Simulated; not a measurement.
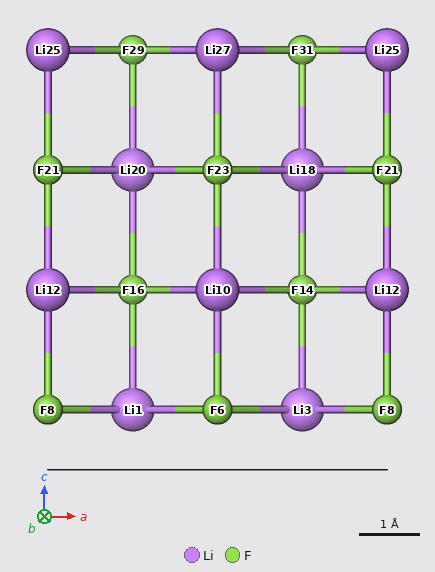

Starting structure of a slab of composition LiF (cut from the Fm-3m phase). A ball-and-stick model of the cell of the calculation, outlined in the plane, without the vacuum, seen along the b axis.

Case: clean slab, lower planes held. The slab is the (1 0 0) face of LiF. 16 atoms are held fixed.

Theory: DFT PBE+D3(BJ), scalar-relativistic, plane waves, PAW.

Input
```yaml
crystal:
  lattice:
    - [5.6574267954, 0.0, 0.0]
    - [0.0, 5.6574267954, 0.0]
    - [0.0, 0.0, 22.0006072766]
  atoms:
    - { symbol: Li, position: [0.25, 0.25, 0.3636263263] }
    - { symbol: Li, position: [0.25, 0.75, 0.3636263263] }
    - { symbol: Li, position: [0.75, 0.25, 0.3636263263] }
    - { symbol: Li, position: [0.75, 0.75, 0.3636263263] }
    - { symbol: F, position: [0.5, 0.5, 0.3636263263] }
    - { symbol: F, position: [0.5, 0.0, 0.3636263263] }
    - { symbol: F, position: [0.0, 0.5, 0.3636263263] }
    - { symbol: F, position: [0.0, 0.0, 0.3636263263] }
    - { symbol: Li, position: [0.5, 0.5, 0.4545421088] }
    - { symbol: Li, position: [0.5, 0.0, 0.4545421088] }
    - { symbol: Li, position: [0.0, 0.5, 0.4545421088] }
    - { symbol: Li, position: [0.0, 0.0, 0.4545421088] }
    - { symbol: F, position: [0.75, 0.75, 0.4545421088] }
    - { symbol: F, position: [0.75, 0.25, 0.4545421088] }
    - { symbol: F, position: [0.25, 0.75, 0.4545421088] }
    - { symbol: F, position: [0.25, 0.25, 0.4545421088] }
    - { symbol: Li, position: [0.75, 0.75, 0.5454578912] }
    - { symbol: Li, position: [0.75, 0.25, 0.5454578912] }
    - { symbol: Li, position: [0.25, 0.75, 0.5454578912] }
    - { symbol: Li, position: [0.25, 0.25, 0.5454578912] }
    - { symbol: F, position: [0.0, 0.0, 0.5454578912] }
    - { symbol: F, position: [0.0, 0.5, 0.5454578912] }
    - { symbol: F, position: [0.5, 0.0, 0.5454578912] }
    - { symbol: F, position: [0.5, 0.5, 0.5454578912] }
    - { symbol: Li, position: [0.0, 0.0, 0.6363736737] }
    - { symbol: Li, position: [0.0, 0.5, 0.6363736737] }
    - { symbol: Li, position: [0.5, 0.0, 0.6363736737] }
    - { symbol: Li, position: [0.5, 0.5, 0.6363736737] }
    - { symbol: F, position: [0.25, 0.25, 0.6363736737] }
    - { symbol: F, position: [0.25, 0.75, 0.6363736737] }
    - { symbol: F, position: [0.75, 0.25, 0.6363736737] }
    - { symbol: F, position: [0.75, 0.75, 0.6363736737] }
basis:
  ecutwfc: 420
kpoints:
  mp_grid: { grid: [3, 3, 1] }
hamiltonian:
  xc: pbe
  dispersion: d3bj
scf:
  occupations: { method: gaussian, width: 0.05 }
output:
  forces: true
  eigenvalues: true
  write_density: true
  write_potential: true
  elf: true
  volumetric_format: npy
relax:
  adjacent_minimum: "off"
  f_tol: 0.03
  max_steps: 70
  constraints: [{ sites: [0, 1, 2, 3, 4, 5, 6, 7, 8, 9, 10, 11, 12, 13, 14, 15] }]
efield:
  axis: 3
  dipole_correction: true
  ramp_width: 0.04
```

Launched with:
```bash
dft run input.yaml --threads 4 --pin off --max-ram 10240MiB --backend cpu --events-out ev --progress --plain --runs-dir out
```

Question: What does the optimiser find from here?

Answer: Over 2 geometry steps the energy falls by 54.0 meV per cell of the calculation. Largest force component left free by the constraints: 0.39 eV/Å at the start, 0.03 eV/Å at the end. The largest moves, 0.048 Å, are those of F29, F30, F31 and F32. F29 goes along the normal (+c). By element the largest moves are F 0.048 Å, Li 0.025 Å. The cell stays as it was. Some distances before and after: Li17–F32 2.000 → 2.036 Å, F21–Li25 2.000 → 1.974 Å, F13–Li17 2.000 → 2.013 Å. Bond angles that change, for instance: F29–Li27–F32 180.0° → 175.8°, Li25–F30–Li28 180.0° → 175.8°, F23–Li27–F29 90.0° → 92.1°.

Time and hardware: a run of the PBE+D3(BJ) relaxation behind this (32 atoms in its input) took 24 s (wall time) on 4 threads of Arm Neoverse V1, with a peak memory of 1.2 GiB. The host was shared, so the time is rough. The program was a development build.
